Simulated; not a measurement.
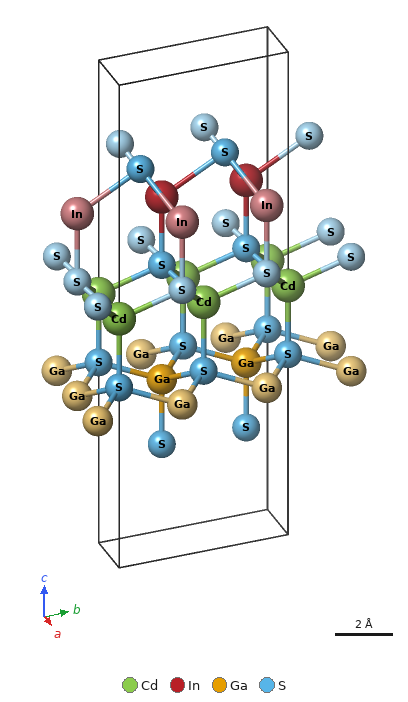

Figure 1. The structure as given in the input (ball-and-stick view of the 1 × 2 repeat of the cell, with the vacuum cut short, seen slightly off an axis; neighbours outside the cell are drawn fainter).

# Single-point calculation of CdInGaS$_{4}$ (part 1 of 2)

System: CdInGaS$_{4}$ (slab, 7 atoms in the cell).
Method: DFT PBE, spin-orbit coupling, plane waves, PAW; levels and slopes on a dense k mesh at the converged density.

The structure derives from an entry of the Crystallography Open Database. Figures and captions count atoms from 1; the log counts them from 0 in places.

## Output
```
Engine: dft, aarch64-unknown-linux-gnu
Pseudopotentials: kind: paw_fr
Pseudopotential: Cd, paw_fr, valence charge 20, recommended cutoff 420 eV (normal), Cd.paw#standard-fr
Pseudopotential: In, paw_fr, valence charge 13, recommended cutoff 420 eV (normal), In.paw#standard-fr
Pseudopotential: Ga, paw_fr, valence charge 13, recommended cutoff 420 eV (normal), Ga.paw#standard-fr
Pseudopotential: S, paw_fr, valence charge 6, recommended cutoff 420 eV (normal), S.paw#standard-fr
Functional definition: PBE
  parameter kappa = 0.804
  parameter beta = 0.06672455060314922
  exchange = pbe_x(kappa = kappa, mu = beta*pi^2/3)
  correlation = pbe_c(beta = beta)
non-collinear run that drives no moment, with spin-orbit: no starting moment large enough to seed its density (crystal.atoms[].spin), no starting occupations that ask for one, no magnetisation constraint and no magnetic field, so the semilocal B_xc is pinned to zero
Crystal: 7 atoms, lattice volume = 311.233 Å³
Basis set: ecut = 420 eV, 6211 PW (Γ), exchange–correlation on 54×54×320 points (8 copies of the dense FFT grid, shifted against one another)
Bands: 84, of which v1, the nominal top of the filled ones, is band 70 counted from 1 (69 counted from 0)
Symmetry: 6 space group operations + 6 with time reversal
Magnetic group: BNS 156.50 (UNI 1280), of the structure as read, at distance tolerance 6.8e-5 Å
k-points: 61 of 576 (time reversal used)
Projection manifold: j_resolved (fully-relativistic pseudo-atomic orbitals)
Non-local potential: Cd, projectors of the file, l = 0: 3, l = 1: 4, l = 2: 4, l = 3: 2
Non-local potential: In, projectors of the file, l = 0: 2, l = 1: 4, l = 2: 4, l = 3: 4
Non-local potential: Ga, projectors of the file, l = 0: 2, l = 1: 4, l = 2: 6, l = 3: 2
Non-local potential: S, projectors of the file, l = 0: 2, l = 1: 4, l = 2: 4
PAW form: soft (Blöchl's): semilocal exchange-correlation on the pseudo side does not see the compensation charge
PAW one-centre angular grid: Cd, 590 points (default); XC on 64 Gauss nodes
PAW one-centre angular grid: In, 590 points (default); XC on 64 Gauss nodes
PAW one-centre angular grid: Ga, 590 points (default); XC on 64 Gauss nodes
PAW one-centre angular grid: S, 110 points (default); XC on 64 Gauss nodes
Initial density: superposition of atomic densities (neutral atoms: chi_scale 0, normalization atom)
Initial wavefunctions: pseudopotential atomic-orbital guess
Functional: x = pbe(κ = 0.804, μ = 0.2195149727645171), c = pbe(β = 0.06672455060314922)
SCF iter   1: F=—  HF=-21252.733732 eV  |F-HF|=—  |Δ(HF+E_count)|=         —  Δρ=3.52e-2  dr2=2.66e1  dr2_m=0.00e0 (ungated)  ethr=3.10e-3  |M|=0.00e0 ∫|m|=0.00e0 μB  |m|>n=0.0e0 m-floor=0.0e0 τ_xc=0.0e0  β_m=0.30  ⟨swp⟩=8.0  Hψ=25799  notcnv=0  defer=76
preconditioner: auto → Resta (q_TF=auto, 2.128 Å⁻¹)  ε∞=3.0  [insulator: Δε(μ)=0.913 eV  Ē_g=11.839 eV  σ=0.050 eV  W_gap=1.00  n_scr=56 (ndim 8)  ℏωp=16.6 eV  f_vac=0.429  D(μ)=0.00/eV (n_scr^D=0)  ε∞_Penn≈3.0  vacuum switching on, ρ_ref=1.0e-2 e/Å³]
spin=Noncollinear: Resta preconditioning applied to the charge; magnetization (m_x, m_y, m_z) channels mix plain (no charge-response kernel on spin).
SCF iter   2: F=—  HF=-21252.461096 eV  |F-HF|=—  |Δ(HF+E_count)|=   2.73e-1  Δρ=4.45e-2  dr2=1.24e2  dr2_m=0.00e0 (ungated)  ethr=3.10e-3  |M|=0.00e0 ∫|m|=0.00e0 μB  |m|>n=0.0e0 m-floor=0.0e0 τ_xc=0.0e0  β_m=0.23  ⟨swp⟩=3.3  Hψ=8841  notcnv=0  defer=440  recentre
preconditioner: auto → LDOS  [metal: Δε(μ)=0.010 eV  Ē_g=12.101 eV  σ=0.050 eV  W_gap=0.11  n_scr=56 (ndim 8)  ℏωp=16.6 eV  f_vac=0.433  D(μ)=4.36/eV (n_scr^D=10)  β→1.0]
spin=Noncollinear: LDOS preconditioning applied to the charge; magnetization (m_x, m_y, m_z) channels mix plain (no charge-response kernel on spin).
SCF iter   3: F=—  HF=-21251.323385 eV  |F-HF|=—  |Δ(HF+E_count)|=    1.14e0  Δρ=2.79e-2  dr2=2.04e1  dr2_m=0.00e0 (ungated)  ethr=3.10e-3  |M|=0.00e0 ∫|m|=0.00e0 μB  |m|>n=0.0e0 m-floor=0.0e0 τ_xc=0.0e0  β_m=0.31  ⟨swp⟩=3.0  Hψ=8410  notcnv=0  defer=514
SCF iter   4: F=—  HF=-21249.807772 eV  |F-HF|=—  |Δ(HF+E_count)|=    1.52e0  Δρ=1.58e-2  dr2=7.64e0  dr2_m=0.00e0 (ungated)  ethr=3.10e-3  |M|=0.00e0 ∫|m|=0.00e0 μB  |m|>n=0.0e0 m-floor=0.0e0 τ_xc=0.0e0  β_m=0.44  ⟨swp⟩=3.0  Hψ=6651  notcnv=0  defer=560
SCF iter   5: F=—  HF=-21249.497990 eV  |F-HF|=—  |Δ(HF+E_count)|=   3.10e-1  Δρ=2.09e-2  dr2=2.45e1  dr2_m=0.00e0 (ungated)  ethr=3.10e-3  |M|=0.00e0 ∫|m|=0.00e0 μB  |m|>n=0.0e0 m-floor=0.0e0 τ_xc=0.0e0  β_m=0.31  ⟨swp⟩=2.7  Hψ=7583  notcnv=0  defer=484  recentre
SCF iter   6: F=—  HF=-21249.359563 eV  |F-HF|=—  |Δ(HF+E_count)|=   1.38e-1  Δρ=8.00e-3  dr2=4.46e0  dr2_m=0.00e0 (ungated)  ethr=3.10e-3  |M|=0.00e0 ∫|m|=0.00e0 μB  |m|>n=0.0e0 m-floor=0.0e0 τ_xc=0.0e0  β_m=0.42  ⟨swp⟩=1.4  Hψ=5988  notcnv=0  defer=452
SCF iter   7: F=—  HF=-21249.208321 eV  |F-HF|=—  |Δ(HF+E_count)|=   1.51e-1  Δρ=4.15e-3  dr2=9.40e-1  dr2_m=0.00e0 (ungated)  ethr=3.10e-3  |M|=0.00e0 ∫|m|=0.00e0 μB  |m|>n=0.0e0 m-floor=0.0e0 τ_xc=0.0e0  β_m=0.36  ⟨swp⟩=1.7  Hψ=5814  notcnv=0  defer=470
SCF iter   8: F=—  HF=-21249.198505 eV  |F-HF|=—  |Δ(HF+E_count)|=   9.82e-3  Δρ=8.20e-4  dr2=4.94e-3  dr2_m=0.00e0 (ungated)  ethr=1.34e-3  |M|=0.00e0 ∫|m|=0.00e0 μB  |m|>n=0.0e0 m-floor=0.0e0 τ_xc=0.0e0  β_m=0.68  ⟨swp⟩=1.1  Hψ=4876  notcnv=0  defer=477
SCF iter   9: F=—  HF=-21249.207122 eV  |F-HF|=—  |Δ(HF+E_count)|=   8.62e-3  Δρ=3.52e-3  dr2=8.44e-1  dr2_m=0.00e0 (ungated)  ethr=7.06e-6  |M|=0.00e0 ∫|m|=0.00e0 μB  |m|>n=0.0e0 m-floor=0.0e0 τ_xc=0.0e0  β_m=0.68  ⟨swp⟩=2.1  Hψ=6916  notcnv=0  defer=482
SCF iter  10: F=—  HF=-21249.198950 eV  |F-HF|=—  |Δ(HF+E_count)|=   8.17e-3  Δρ=9.88e-4  dr2=5.08e-2  dr2_m=0.00e0 (ungated)  ethr=7.06e-6  |M|=0.00e0 ∫|m|=0.00e0 μB  |m|>n=0.0e0 m-floor=0.0e0 τ_xc=0.0e0  β_m=0.68  ⟨swp⟩=2.1  Hψ=7224  notcnv=0  defer=466
SCF iter  11: F=—  HF=-21249.198398 eV  |F-HF|=—  |Δ(HF+E_count)|=   5.53e-4  Δρ=2.21e-4  dr2=4.12e-3  dr2_m=0.00e0 (ungated)  ethr=7.06e-6  |M|=0.00e0 ∫|m|=0.00e0 μB  |m|>n=0.0e0 m-floor=0.0e0 τ_xc=0.0e0  β_m=0.66  ⟨swp⟩=1.3  Hψ=4973  notcnv=0  defer=448
SCF iter  12: F=—  HF=-21249.198352 eV  |F-HF|=—  |Δ(HF+E_count)|=   4.55e-5  Δρ=1.49e-4  dr2=1.78e-3  dr2_m=0.00e0 (ungated)  ethr=5.89e-6  |M|=0.00e0 ∫|m|=0.00e0 μB  |m|>n=0.0e0 m-floor=0.0e0 τ_xc=0.0e0  β_m=0.60  ⟨swp⟩=1.0  Hψ=4676  notcnv=0  defer=448
SCF iter  13: F=—  HF=-21249.198331 eV  |F-HF|=—  |Δ(HF+E_count)|=   2.08e-5  Δρ=6.24e-5  dr2=2.32e-4  dr2_m=0.00e0 (ungated)  ethr=2.54e-6  |M|=0.00e0 ∫|m|=0.00e0 μB  |m|>n=0.0e0 m-floor=0.0e0 τ_xc=0.0e0  β_m=0.65  ⟨swp⟩=1.0  Hψ=4676  notcnv=0  defer=448
SCF iter  14: F=—  HF=-21249.198327 eV  |F-HF|=—  |Δ(HF+E_count)|=   4.14e-6  Δρ=1.62e-5  dr2=8.48e-6  dr2_m=0.00e0 (ungated)  ethr=3.31e-7  |M|=0.00e0 ∫|m|=0.00e0 μB  |m|>n=0.0e0 m-floor=0.0e0 τ_xc=0.0e0  β_m=0.70  ⟨swp⟩=1.1  Hψ=4725  notcnv=0  defer=444
SCF iter  15: F=—  HF=-21249.198327 eV  |F-HF|=—  |Δ(HF+E_count)|=   6.72e-7  Δρ=2.79e-6  dr2=2.79e-7  dr2_m=0.00e0 (ungated)  ethr=1.21e-8  |M|=0.00e0 ∫|m|=0.00e0 μB  |m|>n=0.0e0 m-floor=0.0e0 τ_xc=0.0e0  β_m=0.73  ⟨swp⟩=1.7  Hψ=5614  notcnv=0  defer=444
SCF iter  16: F=—  HF=-21249.198368 eV  |F-HF|=—  |Δ(HF+E_count)|=   4.14e-5  Δρ=1.28e-6  dr2=1.55e-8  dr2_m=0.00e0 (ungated)  ethr=3.98e-10  |M|=0.00e0 ∫|m|=0.00e0 μB  |m|>n=0.0e0 m-floor=0.0e0 τ_xc=0.0e0  β_m=0.81  ⟨swp⟩=2.0  Hψ=6909  notcnv=0  defer=444
SCF iter  17: F=—  HF=-21249.198368 eV  |F-HF|=—  |Δ(HF+E_count)|=   5.03e-9  Δρ=8.62e-7  dr2=2.59e-8  dr2_m=0.00e0 (ungated)  ethr=2.22e-11  |M|=0.00e0 ∫|m|=0.00e0 μB  |m|>n=0.0e0 m-floor=0.0e0 τ_xc=0.0e0  β_m=0.81  ⟨swp⟩=2.1  Hψ=7684  notcnv=0  defer=444
SCF iter  18: F=—  HF=-21249.198368 eV  |F-HF|=—  |Δ(HF+E_count)|=  7.28e-11  Δρ=2.96e-7  dr2=2.49e-9  dr2_m=0.00e0 (ungated)  ethr=2.22e-11  |M|=0.00e0 ∫|m|=0.00e0 μB  |m|>n=0.0e0 m-floor=0.0e0 τ_xc=0.0e0  β_m=0.84  ⟨swp⟩=1.0  Hψ=4688  notcnv=0  defer=444
SCF iter  19: F=—  HF=-21249.198368 eV  |F-HF|=—  |Δ(HF+E_count)|=  1.75e-10  Δρ=1.58e-7  dr2=7.67e-10  dr2_m=0.00e0 (ungated)  ethr=3.56e-12  |M|=0.00e0 ∫|m|=0.00e0 μB  |m|>n=0.0e0 m-floor=0.0e0 τ_xc=0.0e0  β_m=0.79  ⟨swp⟩=1.9  Hψ=5498  notcnv=0  defer=444
SCF iter  20: F=—  HF=-21249.198368 eV  |F-HF|=—  |Δ(HF+E_count)|=  7.28e-12  Δρ=7.33e-8  dr2=7.63e-11  dr2_m=0.00e0 (ungated)  ethr=1.10e-12  |M|=0.00e0 ∫|m|=0.00e0 μB  |m|>n=0.0e0 m-floor=0.0e0 τ_xc=0.0e0  β_m=0.73  ⟨swp⟩=1.5  Hψ=4838  notcnv=0  defer=444
SCF iter  21: F=-21249.198368 eV  HF=-21249.198368 eV  |F-HF|=0.00e0  |Δ(HF+E_count)|=  3.64e-11  Δρ=2.34e-8  dr2=4.40e-12  dr2_m=0.00e0 (ungated)  ethr=1.00e-12  |M|=0.00e0 ∫|m|=0.00e0 μB  |m|>n=0.0e0 m-floor=0.0e0 τ_xc=0.0e0  ⟨swp⟩=17.3  Hψ=33779  notcnv=0
SCF 1 converged in 21 iterations: F = -21249.198368 eV  dr2 = 4.40e-12
  greatest PAW one-centre occupation: 1.000 electrons in one spin orbital (limit 2), on the Cd atom at site 0 (counted from 0), in its partial waves of l = 0
```

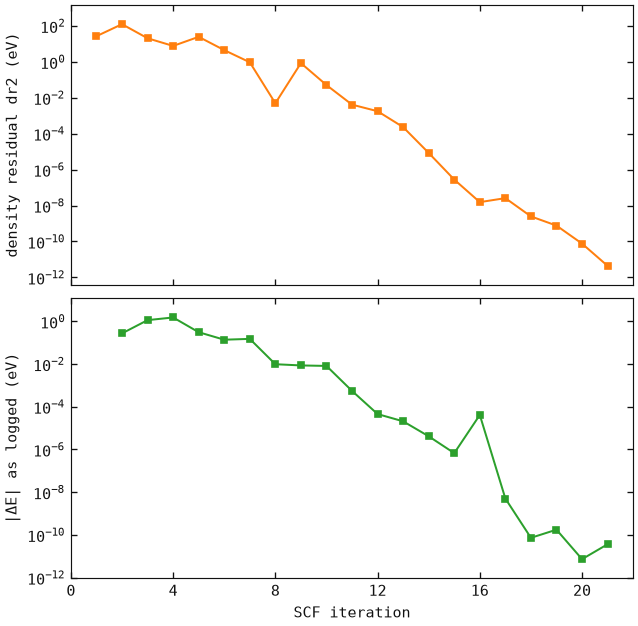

Figure 2. Convergence of the self-consistent field: density residual dr2 and size of the energy change against the SCF iteration. The residual falls unevenly and jumps up by a factor of two or more 3 times on the way down.

```
NSCF: frozen V_eff on 91 k-points
SCF converged after 21 iterations
Magnetization: |M| = 0.0000 μB,  M = (+0.0000, +0.0000, +0.0000) μB
Absolute magnetization: 0.0000 μB (∫|m|)
  site 0: m = (+0.0000, +0.0000, +0.0000) μB, |m| = 0.0000 μB  (R = 1.01 Å)
  site 1: m = (+0.0000, +0.0000, +0.0000) μB, |m| = 0.0000 μB  (R = 1.01 Å)
  site 2: m = (+0.0000, +0.0000, +0.0000) μB, |m| = 0.0000 μB  (R = 0.97 Å)
  site 3: m = (+0.0000, +0.0000, +0.0000) μB, |m| = 0.0000 μB  (R = 0.98 Å)
  site 4: m = (+0.0000, +0.0000, +0.0000) μB, |m| = 0.0000 μB  (R = 0.97 Å)
  site 5: m = (+0.0000, +0.0000, +0.0000) μB, |m| = 0.0000 μB  (R = 1.12 Å)
  site 6: m = (+0.0000, +0.0000, +0.0000) μB, |m| = 0.0000 μB  (R = 1.01 Å)
Free energy (F): -21249.198368 eV
Harris-Foulkes:  -21249.198368 eV  (|F-HF|=0.00e0)
Internal energy: -21249.189928 eV  (E = F + TS)
E sigma→0 (E₀):  -21249.194148 eV
Entropy (-TS):   -0.008440 eV (-1.206 meV/atom)
Fermi energy:    1.424481 eV
```

Time and hardware: the run behind this (7 atoms in its input) needed 16 min of wall time on 2 threads of Arm Neoverse V1, with a peak memory of 3 GiB. The command was `dft run input.yaml --threads 2 --pin off --max-ram 5120MiB --backend cpu --events-out ev --progress --plain --runs-dir out`. The host was shared, so the time is rough. The program was a development build.
